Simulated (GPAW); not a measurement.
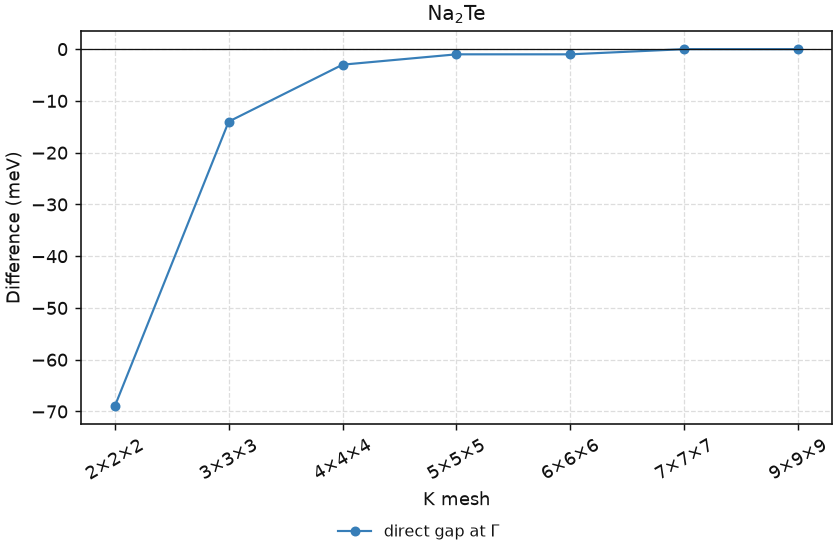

Gaps of antifluorite-type Na₂Te, space group Fm-3m, 3 atoms in the primitive cell (cubic a = 7.314 Å) as the k mesh is raised, all else fixed. The plot shows differences from the last run. Method: PBE, GPAW PAW data sets (gpaw-data 1.2.1), no spin polarisation, no spin-orbit coupling, 800 eV cutoff, Fermi-Dirac smearing of 0.05 eV (GPAW).

Q: Which k mesh is enough for 10 meV?

A: The direct gap at Γ starts −69 meV from the last run and stays within 10 meV of it from 4×4×4 on.

| k mesh | direct gap at Γ (eV) |
| --- | --- |
| 2×2×2 | 1.995 |
| 3×3×3 | 2.050 |
| 4×4×4 | 2.061 |
| 5×5×5 | 2.063 |
| 6×6×6 | 2.063 |
| 7×7×7 | 2.064 |
| 9×9×9 | 2.064 |

Spin-orbit coupling is left out, which matters for Te. LDA, GGA and most meta-GGA functionals understate gaps.

Cost: 7 timed runs behind this took 9.3 to 70 s of wall time each (median 23 s), on one thread of Arm Neoverse V1. The hosts were shared, so the times are rough.
